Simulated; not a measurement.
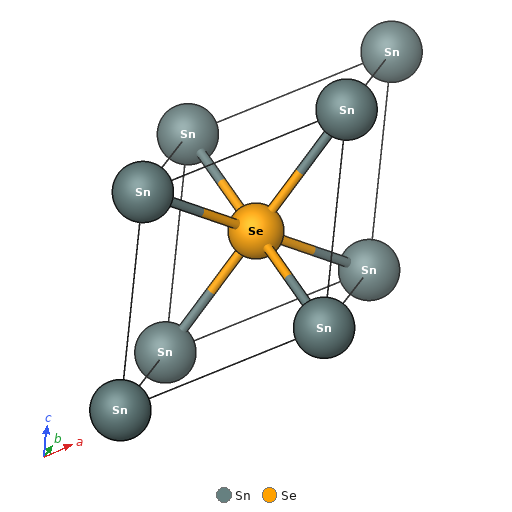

System: SnSe, space group Fm-3m (No. 225). The picture shows the cell.

Starting cell:
```yaml
crystal:
  lattice:
    - [0.00000, 2.97275, 2.97275]
    - [2.97275, 0.00000, 2.97275]
    - [2.97275, 2.97275, 0.00000]
  atoms:
    - { symbol: Sn, position: [0.00000, 0.00000, 0.00000] }
    - { symbol: Se, position: [0.50000, 0.50000, 0.50000] }
```

How it was computed, with an electronic-structure code: deformation of a crystal at fixed volume, lengths along the axis scaled against those across it, fractional coordinates fixed, by plane-wave density functional theory with PAW datasets, free energies less that of the undisturbed cell, pressure positive in compression; scalar-relativistic. Level: PBEsol, no spin polarisation.

wave cutoff 420 eV; k mesh 10×10×10; occupations Gaussian; smearing width 0.05 eV; k shift (0, 0, 0) (mesh steps); start relaxed; path tetragonal; axis direction (0, 0, 1) (Cartesian unit vector).

Predict the energy change and pressure against relative axial ratio. The relative axial ratio takes the values 0.650, 0.707, 0.780, 0.850, 0.920, 0.960, 1.000, 1.050, 1.100, 1.200, 1.300, 1.414, 1.500.

The energy change is 1708 meV/atom at relative axial ratio 0.650 and 743 meV/atom at 1.500; the lowest computed point is at relative axial ratio 1.000 (0 meV/atom). The pressure goes from 28.4 GPa at relative axial ratio 0.650 to 15.2 GPa at 1.500, not monotonically, with a low of 0.1 GPa at 1.000.

```json
{"axial ratio relative to the start": "0.650", "energy change (meV/atom)": "1708", "pressure (GPa)": "28.4"}
{"axial ratio relative to the start": "0.707", "energy change (meV/atom)": "1026", "pressure (GPa)": "16.9"}
{"axial ratio relative to the start": "0.780", "energy change (meV/atom)": "518", "pressure (GPa)": "8.1"}
{"axial ratio relative to the start": "0.850", "energy change (meV/atom)": "225", "pressure (GPa)": "3.8"}
{"axial ratio relative to the start": "0.920", "energy change (meV/atom)": "57", "pressure (GPa)": "1.2"}
{"axial ratio relative to the start": "0.960", "energy change (meV/atom)": "13", "pressure (GPa)": "0.4"}
{"axial ratio relative to the start": "1.000", "energy change (meV/atom)": "0", "pressure (GPa)": "0.1"}
{"axial ratio relative to the start": "1.050", "energy change (meV/atom)": "17", "pressure (GPa)": "0.5"}
{"axial ratio relative to the start": "1.100", "energy change (meV/atom)": "60", "pressure (GPa)": "1.4"}
{"axial ratio relative to the start": "1.200", "energy change (meV/atom)": "193", "pressure (GPa)": "4.3"}
{"axial ratio relative to the start": "1.300", "energy change (meV/atom)": "362", "pressure (GPa)": "7.8"}
{"axial ratio relative to the start": "1.414", "energy change (meV/atom)": "577", "pressure (GPa)": "12.6"}
{"axial ratio relative to the start": "1.500", "energy change (meV/atom)": "743", "pressure (GPa)": "15.2"}
```

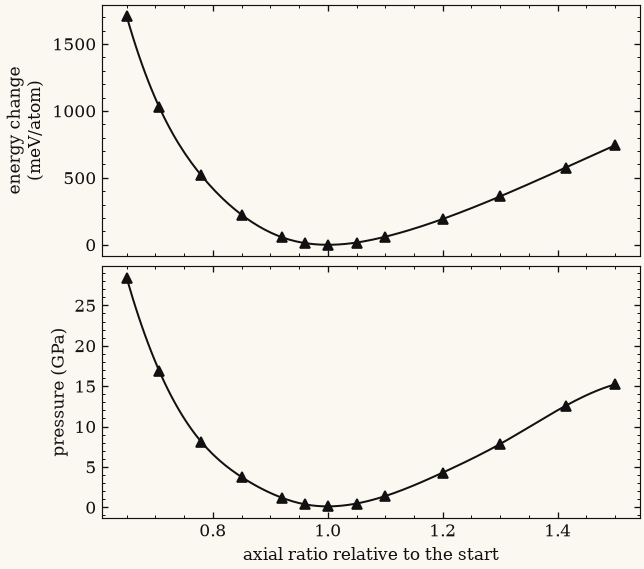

Keep in mind: gap closes along the scan on a mesh chosen for the insulator.

Run times: 13 of the runs behind this (PBEsol single point; inputs of 2 atoms) needed 3.1 to 6.3 s of wall time each (median 5.8 s), on one thread (processor not recorded). The program was a development build.
